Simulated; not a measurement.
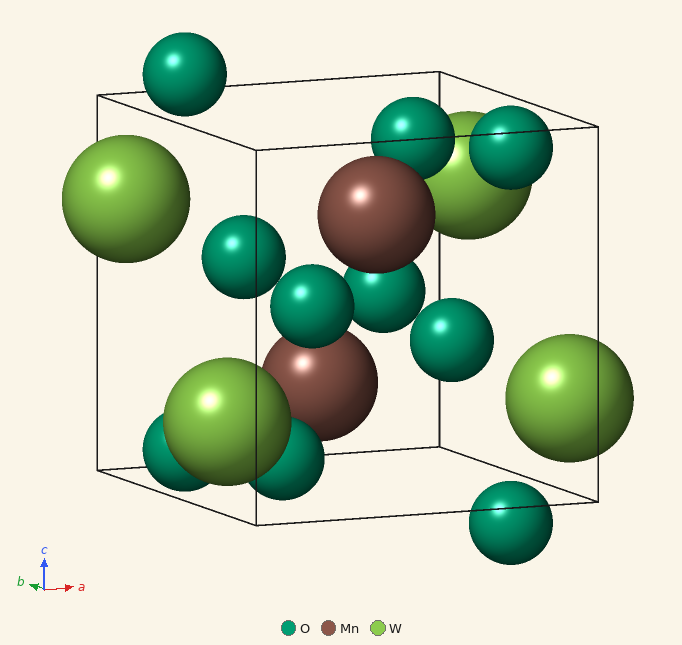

The figure gives a spheres-only picture of the atoms, viewed slightly off an axis. Lines trace the edges of the simulation cell.

```cif
data_structure
_symmetry_space_group_name_H-M 'P 1'
_symmetry_Int_Tables_number 1
_cell_length_a 4.7812
_cell_length_b 5.7136
_cell_length_c 4.9300
_cell_angle_alpha 90.000
_cell_angle_beta 89.120
_cell_angle_gamma 90.000
_cell_volume 134.66
loop_
_atom_site_label
_atom_site_type_symbol
_atom_site_fract_x
_atom_site_fract_y
_atom_site_fract_z
_atom_site_occupancy
O1 O 0.25280 0.37760 0.10800 1
O2 O 0.74720 0.37760 0.39200 1
O3 O 0.74720 0.62240 0.89200 1
O4 O 0.25280 0.62240 0.60800 1
O5 O 0.21000 0.09870 0.55680 1
O6 O 0.79000 0.09870 0.94320 1
O7 O 0.79000 0.90130 0.44320 1
O8 O 0.21000 0.90130 0.05680 1
Mn1 Mn 0.50000 0.68040 0.25000 1
Mn2 Mn 0.50000 0.31960 0.75000 1
W1 W 0.00000 0.18150 0.25000 1
W2 W 0.00000 0.81850 0.75000 1
```

Setup: DFT, PAW plane waves, PBE+U; plane-wave cutoff 420 eV, the zone sampled with 4×3×4 points, Fermi-Dirac smearing of 0.1 eV, U_eff = 5.31 eV on Mn d, U_eff = 2.17 eV on W d, collinear spins.

**Which sites are magnetic, and in what arrangement?**

In the lowest state found: antiferromagnetic (within this cell). Site moments: 1 Mn +4.2 μB and 1 Mn −4.2 μB. The net spin moment of the whole cell is 0.0 μB.

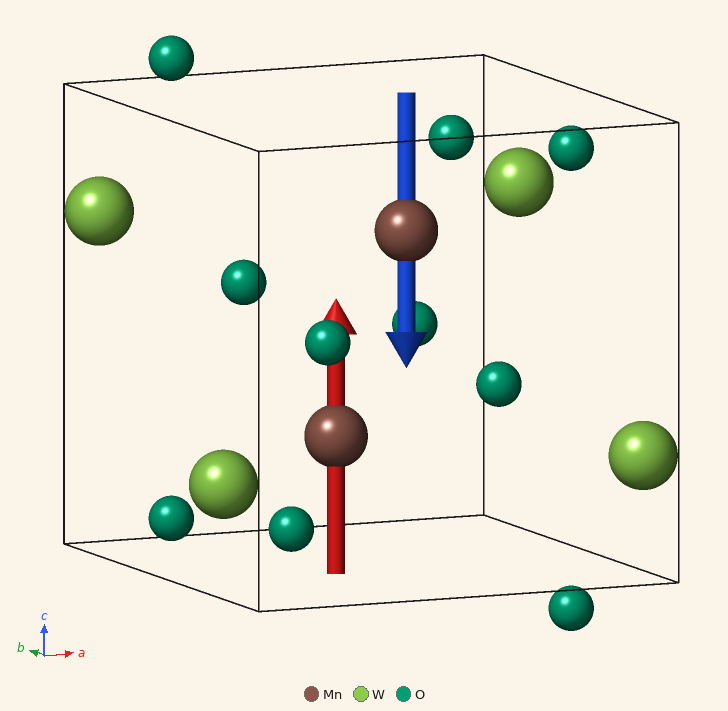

Arrows are the site magnetic moments above 0.25 μB (those induced on non-metal atoms are left out); longer means larger, and red and blue are up and down (without spin-orbit coupling the axis itself is arbitrary).

The model is a structure as deposited in the Crystallography Open Database, scaled to 97.6 % of the listed volume; its atoms and cell weren't optimised. It went into a calculation with the program.

At this level of theory the cell isn't at rest (compressed, at 15 GPa), so its distances can differ from those at equilibrium, the more so the softer the solid, and its magnetic state may change on relaxation.

Cost: the run behind this (12 atoms in its input) needed 2.7 min of wall time on 2 threads (processor not recorded). The program was a development build.
